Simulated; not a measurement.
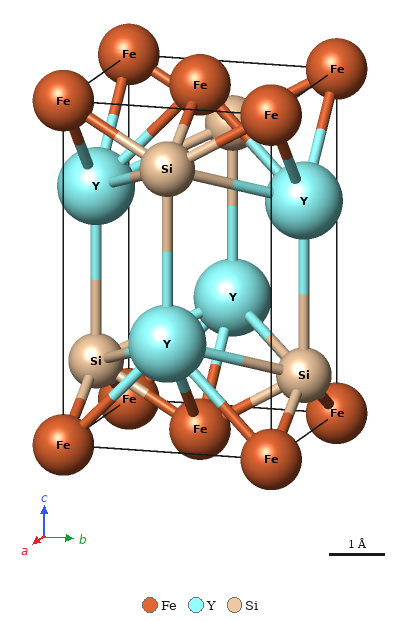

Fig. 1: The input geometry (ball-and-stick view of the cell of the calculation, seen slightly off an axis). An atom can appear more than once, as a periodic image.

## Run report: YFeSi, geometry relaxation (part 1 of 2)

System: YFeSi (P4/nmm, 6 atoms in the cell).
Method: DFT, PBEsol, plane waves, PAW, spin-polarised.

The structure derives from a Materials Project entry. Some settings of this run were made unusual or wrong on purpose.

Input:
```yaml
crystal:
  lattice:
    - [3.9866208181, 0.0, 0.0]
    - [0.0, 3.9866208181, 0.0]
    - [0.0, 0.0, 6.4642464192]
  atoms:
    - { symbol: Fe, position: [0.0, 0.0, 0.0] }
    - { symbol: Fe, position: [0.5, 0.5, 0.0] }
    - { symbol: "Y", position: [0.5, 0.0, 0.684725886] }
    - { symbol: "Y", position: [0.0, 0.5, 0.315274114] }
    - { symbol: Si, position: [0.5, 0.0, 0.1779609949] }
    - { symbol: Si, position: [0.0, 0.5, 0.8220390051] }
basis:
  ecutwfc: 420
kpoints:
  mp_grid: { grid: [8, 8, 6] }
hamiltonian:
  xc: pbesol
scf:
  occupations: { method: gaussian, width: 0.05 }
  max_iter: 50
output:
  forces: true
  eigenvalues: true
  stress: true
relax:
  adjacent_minimum: "off"
  f_tol: 0.01
  max_steps: 50
  cell: { stress_tol: 0.1 }
magnetization:
  spin_polarized: true
  initial_magnetization: 40
```

Launch command:
```bash
dft run input.yaml --threads 8 --pin off --max-ram 14336MiB --backend cpu --events-out ev --progress --plain --runs-dir out
```

The program's output:
```
Warning: where an SCF of this run starts from atoms to list the orders of its open shells, Fe (sites 0, 1, from 0) starts with 4.00 μB on its 3d shell, in the place of the 6.67 μB that the deck gives it: its open shells can hold no more by Hund's first rule. To start from spheres of the given moment, type scf.initial_density.shell_occupations: []
Warning: where an SCF of this run starts from atoms to list the orders of its open shells, Y (sites 2, 3, from 0) starts with 1.00 μB on its 4d shell, in the place of the 6.67 μB that the deck gives it: its open shells can hold no more by Hund's first rule. To start from spheres of the given moment, type scf.initial_density.shell_occupations: []
Warning: where an SCF of this run starts from atoms to list the orders of its open shells, Si (sites 4, 5, from 0) starts with 2.00 μB on its 3p shell, in the place of the 6.67 μB that the deck gives it: its open shells can hold no more by Hund's first rule. To start from spheres of the given moment, type scf.initial_density.shell_occupations: []
The last accepted step is kept in [file] (removed where the run ends without a failure and the disk answers)
Engine: dft, x86_64-unknown-linux-gnu
Pseudopotentials: kind: paw
Pseudopotential: Fe, paw, valence charge 16, recommended cutoff 420 eV (normal), Fe.paw
Pseudopotential: Y, paw, valence charge 11, recommended cutoff 420 eV (normal), Y.paw
Pseudopotential: Si, paw, valence charge 4, recommended cutoff 420 eV (normal), Si.paw
Functional definition: PBEsol
  exchange = pbesol_x
  correlation = pbesol_c
Crystal: 6 atoms, lattice volume = 102.737 Å³
Basis set: ecut = 420 eV, 2029 PW (Γ), exchange–correlation on 54×54×90 points (8 copies of the dense FFT grid, shifted against one another)
Bands: 62, of which v1, the nominal top of the filled ones, is band 31 counted from 1 (30 counted from 0)
Symmetry: 16 space group operations
Space group: P4/nmm (ITA 129), of the structure as read, at distance tolerance 4.7e-5 Å
Magnetic group: BNS 129.411 (UNI 1071), of the structure as read, at distance tolerance 4.7e-5 Å
k-points: 60 of 384
Non-local potential: Fe, projectors of the file, l = 0: 3, l = 1: 2, l = 2: 3, l = 3: 1
Non-local potential: Y, projectors of the file, l = 0: 3, l = 1: 2, l = 2: 2, l = 3: 1
Non-local potential: Si, projectors of the file, l = 0: 2, l = 1: 2, l = 2: 2
PAW form: soft (Blöchl's): semilocal exchange-correlation on the pseudo side does not see the compensation charge
PAW frozen core: Fe, regenerated for the run's functional, and the local potential with it (the file was generated under x = pbe(κ = 0.804, μ = 0.2195149727645171), c = pbe(β = 0.06672455060314922))
PAW frozen core: Y, regenerated for the run's functional, and the local potential with it (the file was generated under x = pbe(κ = 0.804, μ = 0.2195149727645171), c = pbe(β = 0.06672455060314922))
PAW frozen core: Si, regenerated for the run's functional, and the local potential with it (the file was generated under x = pbe(κ = 0.804, μ = 0.2195149727645171), c = pbe(β = 0.06672455060314922))
PAW one-centre angular grid: Fe, 590 points (default); XC on 64 Gauss nodes
PAW one-centre angular grid: Y, 590 points (default); XC on 64 Gauss nodes
PAW one-centre angular grid: Si, 110 points (default); XC on 64 Gauss nodes
Initial density: superposition of atomic densities (chi_scale 0.1, normalization cell, long waves kept (reshape's long-wave potential 0.03 eV rms))
Starting moments: Σ|m| = 40 μB on 6 of 6 sites
Initial wavefunctions: pseudopotential atomic-orbital guess
Functional: x = pbesol(κ = 0.804, μ = 0.12345679012345678), c = pbesol(β = 0.046)
SCF iter   1: F=—  HF=-17477.032680 eV  |F-HF|=—  |Δ(HF+E_count)|=         —  Δρ=2.24e-1 (↑1.42e-1 ↓2.24e-1)  dr2=4.04e1  dr2_m=2.73e1  M=40.000 μB ∫|m|=40.000 μB  β_m=0.30  ethr=3.10e-3  ⟨swp⟩=7.8  Hψ=34212  notcnv=0  defer=49
Mixer restart at iter 1: flushing history
preconditioner: auto → Kerker (q_TF=auto, 2.508 Å⁻¹)  [metal: Δε(μ)=0.001 eV  Ē_g=n/a eV  σ=0.050 eV  W_gap=0.01  n_scr=36 (ndim 8)  ℏωp=21.7 eV  f_vac=0.000  D(μ)=22.57/eV (n_scr^D=420)]
spin=Collinear: Kerker preconditioning applied to the charge; magnetization (m = ρ↑ − ρ↓) channel mixes plain (no charge-response kernel on spin).
SCF iter   2: F=—  HF=-17719.024955 eV  |F-HF|=—  |Δ(HF+E_count)|=         —  Δρ=9.48e-2 (↑9.48e-2 ↓8.26e-2)  dr2=3.87e0  dr2_m=6.67e0  M=9.642 μB ∫|m|=9.642 μB  β_m=0.30  ethr=3.10e-3  ⟨swp⟩=2.9  Hψ=16904  notcnv=0  defer=765
Mixer restart at iter 2: flushing history
SCF iter   3: F=—  HF=-17723.056028 eV  |F-HF|=—  |Δ(HF+E_count)|=    4.03e0  Δρ=7.07e-2 (↑6.49e-2 ↓7.07e-2)  dr2=1.05e0  dr2_m=4.16e0  M=8.721 μB ∫|m|=8.725 μB  β_m=0.65  ethr=3.10e-3  ⟨swp⟩=2.0  Hψ=10393  notcnv=0  defer=768
SCF iter   4: F=—  HF=-17731.895345 eV  |F-HF|=—  |Δ(HF+E_count)|=    8.84e0  Δρ=4.40e-2 (↑4.40e-2 ↓4.09e-2)  dr2=1.67e0  dr2_m=1.61e0  M=5.853 μB ∫|m|=6.123 μB  β_m=0.82  ethr=1.69e-3  ⟨swp⟩=2.5  Hψ=15293  notcnv=0  defer=981
SCF iter   5: F=—  HF=-17733.748140 eV  |F-HF|=—  |Δ(HF+E_count)|=    1.85e0  Δρ=4.48e-2 (↑1.59e-2 ↓4.48e-2)  dr2=4.04e0  dr2_m=7.21e-1  M=4.312 μB ∫|m|=4.789 μB  β_m=0.58  ethr=1.69e-3  ⟨swp⟩=2.3  Hψ=12451  notcnv=0  defer=981
SCF iter   6: F=—  HF=-17734.727844 eV  |F-HF|=—  |Δ(HF+E_count)|=   9.80e-1  Δρ=4.73e-2 (↑4.73e-2 ↓1.91e-2)  dr2=4.31e0  dr2_m=3.32e-1  M=2.466 μB ∫|m|=3.529 μB  β_m=0.76  ethr=1.69e-3  ⟨swp⟩=3.1  Hψ=15266  notcnv=0  defer=982
SCF iter   7: F=—  HF=-17736.191674 eV  |F-HF|=—  |Δ(HF+E_count)|=         —  Δρ=9.05e-2 (↑9.05e-2 ↓4.86e-2)  dr2=1.86e0  dr2_m=4.49e0  M=0.269 μB ∫|m|=0.918 μB  β_m=1.00  ethr=1.69e-3  ⟨swp⟩=1.7  Hψ=9166  notcnv=0  defer=971
Mixer restart at iter 7: flushing history
SCF iter   8: F=—  HF=-17736.020656 eV  |F-HF|=—  |Δ(HF+E_count)|=   1.71e-1  Δρ=5.77e-2 (↑3.67e-2 ↓5.77e-2)  dr2=6.75e0  dr2_m=1.15e-1  M=0.042 μB ∫|m|=0.349 μB  β_m=0.76  ethr=8.06e-5  ⟨swp⟩=4.0  Hψ=20824  notcnv=0  defer=986
SCF iter   9: F=—  HF=-17737.129999 eV  |F-HF|=—  |Δ(HF+E_count)|=    1.11e0  Δρ=6.45e-2 (↑6.45e-2 ↓5.72e-2)  dr2=1.11e1  dr2_m=1.34e-2  M=0.033 μB ∫|m|=0.305 μB  β_m=0.55  ethr=8.06e-5  ⟨swp⟩=4.0  Hψ=24359  notcnv=0  defer=970
SCF iter  10: F=—  HF=-17735.730752 eV  |F-HF|=—  |Δ(HF+E_count)|=    1.40e0  Δρ=3.66e-2 (↑3.66e-2 ↓3.20e-2)  dr2=3.47e0  dr2_m=5.58e-3  M=0.032 μB ∫|m|=0.232 μB  β_m=0.77  ethr=8.06e-5  ⟨swp⟩=3.0  Hψ=17759  notcnv=0  defer=971
SCF iter  11: F=—  HF=-17735.157385 eV  |F-HF|=—  |Δ(HF+E_count)|=   5.73e-1  Δρ=1.06e-2 (↑1.06e-2 ↓6.75e-3)  dr2=2.15e-1  dr2_m=3.82e-3  M=0.011 μB ∫|m|=0.086 μB  β_m=0.89  ethr=8.06e-5  ⟨swp⟩=3.0  Hψ=16807  notcnv=0  defer=971
SCF iter  12: F=—  HF=-17735.128517 eV  |F-HF|=—  |Δ(HF+E_count)|=   2.89e-2  Δρ=2.06e-3 (↑2.06e-3 ↓1.84e-3)  dr2=1.31e-2  dr2_m=1.41e-5  M=0.003 μB ∫|m|=0.006 μB  β_m=0.94  ethr=8.06e-5  ⟨swp⟩=2.0  Hψ=14867  notcnv=0  defer=977
SCF iter  13: F=—  HF=-17735.128055 eV  |F-HF|=—  |Δ(HF+E_count)|=   4.62e-4  Δρ=6.60e-4 (↑6.60e-4 ↓4.32e-4)  dr2=1.36e-3  dr2_m=1.29e-5  M=0.002 μB ∫|m|=0.005 μB  β_m=0.92  ethr=2.12e-5  ⟨swp⟩=2.0  Hψ=9179  notcnv=0  defer=977
SCF iter  14: F=—  HF=-17735.127857 eV  |F-HF|=—  |Δ(HF+E_count)|=   1.98e-4  Δρ=2.01e-4 (↑2.01e-4 ↓1.61e-4)  dr2=9.87e-5  dr2_m=9.93e-7  M=0.000 μB ∫|m|=0.003 μB  β_m=0.96  ethr=2.19e-6  ⟨swp⟩=2.1  Hψ=8608  notcnv=0  defer=977
SCF iter  15: F=—  HF=-17735.127858 eV  |F-HF|=—  |Δ(HF+E_count)|=   1.18e-6  Δρ=5.96e-5 (↑5.96e-5 ↓4.04e-5)  dr2=8.09e-6  dr2_m=1.87e-7  M=0.000 μB ∫|m|=0.001 μB  β_m=0.98  ethr=1.59e-7  ⟨swp⟩=2.0  Hψ=8034  notcnv=0  defer=977
SCF iter  16: F=—  HF=-17735.127857 eV  |F-HF|=—  |Δ(HF+E_count)|=   1.21e-6  Δρ=1.13e-5 (↑6.99e-6 ↓1.13e-5)  dr2=3.22e-7  dr2_m=7.23e-9  M=0.000 μB ∫|m|=0.000 μB  β_m=0.99  ethr=1.30e-8  ⟨swp⟩=2.0  Hψ=8681  notcnv=0  defer=977
SCF iter  17: F=—  HF=-17735.127857 eV  |F-HF|=—  |Δ(HF+E_count)|=   4.97e-8  Δρ=2.64e-6 (↑2.64e-6 ↓1.68e-6)  dr2=1.24e-8  dr2_m=3.33e-9  M=0.000 μB ∫|m|=0.000 μB  β_m=1.00  ethr=5.20e-10  ⟨swp⟩=1.4  Hψ=7570  notcnv=0  defer=977
SCF iter  18: F=—  HF=-17735.127857 eV  |F-HF|=—  |Δ(HF+E_count)|=  4.37e-11  Δρ=7.73e-7 (↑7.73e-7 ↓5.68e-7)  dr2=1.40e-9  dr2_m=1.00e-10  M=0.000 μB ∫|m|=0.000 μB  β_m=1.00  ethr=1.99e-11  ⟨swp⟩=2.3  Hψ=9136  notcnv=0  defer=977
SCF iter  19: F=-17735.127857 eV  HF=-17735.127857 eV  |F-HF|=6.80e-9  |Δ(HF+E_count)|=  4.15e-10  Δρ=1.08e-6 (↑1.08e-6 ↓1.07e-6)  dr2=7.15e-9  dr2_m=7.68e-13  M=0.000 μB ∫|m|=0.000 μB  ethr=2.26e-12  ⟨swp⟩=7.9  Hψ=29355  notcnv=0
WARN: the starting moments were not kept: the SCF closed with an absolute magnetisation of 3.5e-6 μB, where they sum to 40 μB in size (6 sites). That is at most 0.1 of that sum. Measured as dr2_m measures the in/out step, that magnetisation stands 6.2e-13 eV from none, at or under the dr2_threshold of 1.0e-7 eV: it is no larger than a step whose dr2_m would equal this threshold. The system may hold no moment; this SCF shows only that its start led to no more than that. To try another start: raise the starting moments (crystal.atoms[].spin, magnetization.per_species, magnetization.initial_magnetization, or on a non-collinear deck that types none of these the spinor_matrix: blocks that start its atoms; where the total moment is fixed, keep their sum and leave initial_magnetization as it is; typed ones take the place of any that the run laid by itself, positive ones on a crystal's lanthanoids without a Hubbard term where scf.initial_density.shell_occupations: [] is typed) or, if the notice of its spin-set hold's release reads "site moments contracting" or "site moments show no strong build", lengthen the hold (scf.mixing.spin_hold: { on: { confirm: 4 } }). Each may lead to a state that holds a moment. A second SCF, from the converged charge density, with the starting moments and any scf.initial_density.shell_occupations laid on it anew, would have followed, and was not run: the deck does not ask for one (magnetization.retry_lost_moments is false, the default). To let it run, set magnetization.retry_lost_moments: true and run the deck again, where that key's refused combinations let it; where memory then withholds it, that run's warning says so.
SCF 1 converged in 19 iterations: F = -17735.127857 eV  dr2 = 7.15e-9
  greatest PAW one-centre occupation: 1.000 electrons in one spin orbital (limit 2), on the Fe atom at site 1 (counted from 0), in its partial waves of l = 1
relax step   1: F+E_penalty+E_count = -17735.12785704 eV  Δ(F+E_penalty+E_count) = +0.000e0 eV  max|allowed force component| = 5.431e-2 eV/Å  Δτ_max = 0.0000 Å  P = +0.151 GPa  Ω = 102.737 Å³  (19 SCF iters, dr2 threshold 1.00e-7 eV, accepted)
Crystal: 6 atoms, lattice volume = 102.453 Å³
Basis set: ecut = 420 eV, 2013 PW (Γ), exchange–correlation on 54×54×90 points (8 copies of the dense FFT grid, shifted against one another)
Initial density: handed on by an earlier stage of this run
Starting moments: Σ|m| = 40 μB on 6 of 6 sites; this step starts from the density that it was given
Initial wavefunctions: those handed on with the density
iter 1 solved again at ethr=9.41e-6 eV; its pass at ethr=3.10e-3 eV (dr2=5.83e-3 eV) is discarded
SCF iter   1: F=—  HF=-17735.104728 eV  |F-HF|=—  |Δ(HF+E_count)|=         —  Δρ=5.21e-3 (↑5.13e-3 ↓5.21e-3)  dr2=5.92e-3  dr2_m=2.48e-2  M=0.041 μB ∫|m|=0.088 μB  β_m=0.65  ethr=9.41e-6  ⟨swp⟩=2.6  Hψ=32234  notcnv=0
preconditioner: auto → Kerker (q_TF=auto, 2.121 Å⁻¹)  [metal: Δε(μ)=0.010 eV  Ē_g=16.324 eV  σ=0.050 eV  W_gap=0.11  n_scr=16 (ndim 8)  ℏωp=23.8 eV  f_vac=0.000  D(μ)=4.33/eV (n_scr^D=36)]
spin=Collinear: Kerker preconditioning applied to the charge; magnetization (m = ρ↑ − ρ↓) channel mixes plain (no charge-response kernel on spin).
SCF iter   2: F=—  HF=-17735.122193 eV  |F-HF|=—  |Δ(HF+E_count)|=   1.75e-2  Δρ=2.29e-3 (↑2.26e-3 ↓2.29e-3)  dr2=2.09e-3  dr2_m=4.78e-3  M=0.025 μB ∫|m|=0.046 μB  β_m=0.65  ethr=9.41e-6  ⟨swp⟩=2.0  Hψ=9228  notcnv=0
SCF iter   3: F=—  HF=-17735.126162 eV  |F-HF|=—  |Δ(HF+E_count)|=         —  Δρ=3.82e-4 (↑1.60e-4 ↓3.82e-4)  dr2=1.28e-4  dr2_m=3.31e-5  M=0.008 μB ∫|m|=0.010 μB  β_m=0.65  ethr=3.37e-6  ⟨swp⟩=2.0  Hψ=10589  notcnv=0
Mixer restart at iter 3: flushing history
SCF iter   4: F=—  HF=-17735.126169 eV  |F-HF|=—  |Δ(HF+E_count)|=   6.83e-6  Δρ=2.17e-4 (↑2.17e-4 ↓7.14e-5)  dr2=5.94e-5  dr2_m=1.10e-5  M=0.005 μB ∫|m|=0.006 μB  β_m=0.62  ethr=2.07e-7  ⟨swp⟩=2.0  Hψ=11181  notcnv=0
SCF iter   5: F=—  HF=-17735.126154 eV  |F-HF|=—  |Δ(HF+E_count)|=   1.49e-5  Δρ=1.40e-4 (↑5.30e-5 ↓1.40e-4)  dr2=1.25e-5  dr2_m=5.30e-6  M=0.004 μB ∫|m|=0.004 μB  β_m=0.68  ethr=9.58e-8  ⟨swp⟩=2.0  Hψ=10930  notcnv=0
SCF iter   6: F=—  HF=-17735.126171 eV  |F-HF|=—  |Δ(HF+E_count)|=   1.71e-5  Δρ=9.75e-5 (↑4.35e-5 ↓9.75e-5)  dr2=1.40e-5  dr2_m=1.29e-6  M=0.002 μB ∫|m|=0.002 μB  β_m=0.84  ethr=2.01e-8  ⟨swp⟩=2.0  Hψ=8333  notcnv=0
SCF iter   7: F=—  HF=-17735.126179 eV  |F-HF|=—  |Δ(HF+E_count)|=   7.73e-6  Δρ=1.86e-5 (↑6.95e-6 ↓1.86e-5)  dr2=5.31e-7  dr2_m=9.61e-8  M=0.001 μB ∫|m|=0.001 μB  β_m=0.92  ethr=2.01e-8  ⟨swp⟩=2.0  Hψ=10880  notcnv=0
SCF iter   8: F=—  HF=-17735.126179 eV  |F-HF|=—  |Δ(HF+E_count)|=   1.42e-7  Δρ=2.71e-6 (↑2.71e-6 ↓2.43e-6)  dr2=7.56e-9  dr2_m=5.41e-9  M=0.000 μB ∫|m|=0.000 μB  β_m=0.96  ethr=8.56e-10  ⟨swp⟩=2.0  Hψ=11175  notcnv=0
SCF iter   9: F=—  HF=-17735.126179 eV  |F-HF|=—  |Δ(HF+E_count)|=   1.04e-8  Δρ=9.82e-7 (↑9.82e-7 ↓9.64e-7)  dr2=7.98e-9  dr2_m=1.70e-10  M=0.000 μB ∫|m|=0.000 μB  β_m=0.98  ethr=1.22e-11  ⟨swp⟩=2.0  Hψ=9120  notcnv=0
SCF iter  10: F=-17735.126179 eV  HF=-17735.126179 eV  |F-HF|=7.86e-10  |Δ(HF+E_count)|=   5.38e-9  Δρ=3.27e-7 (↑3.27e-7 ↓2.42e-7)  dr2=8.43e-10  dr2_m=1.81e-11  M=0.000 μB ∫|m|=0.000 μB  ethr=1.22e-11  ⟨swp⟩=1.1  Hψ=17248  notcnv=0
the starting moments were not kept: the SCF closed with an absolute magnetisation of 2.1e-5 μB, where they sum to 40 μB in size (6 sites). That is at most 0.1 of that sum. Measured as dr2_m measures the in/out step, that magnetisation stands 2.9e-11 eV from none, at or under the dr2_threshold of 1.8e-7 eV: it is no larger than a step whose dr2_m would equal this threshold.
SCF 2 converged in 10 iterations: F = -17735.126179 eV  dr2 = 8.43e-10
relax step   2: F+E_penalty+E_count = -17735.12617884 eV  Δ(F+E_penalty+E_count) = +1.678e-3 eV  max|allowed force component| = 1.292e-1 eV/Å  Δτ_max = 0.0220 Å  P = -0.054 GPa  Ω = 102.453 Å³  energy of the carried Pulay correction = +6.292e-5 eV  (10 SCF iters, dr2 threshold 1.84e-7 eV, rejected (line search))
Crystal: 6 atoms, lattice volume = 102.752 Å³
Basis set: ecut = 420 eV, 2045 PW (Γ), exchange–correlation on 54×54×90 points (8 copies of the dense FFT grid, shifted against one another)
iter 1 solved again at ethr=5.89e-6 eV; its pass at ethr=3.10e-3 eV (dr2=3.65e-3 eV) is discarded
```

Time and hardware: the run behind this (6 atoms in its input) needed 14 s of wall time on 8 threads of AMD EPYC 9R45 (Zen 5), with a peak memory of 1 GiB. The host was shared, and the program was a development build.
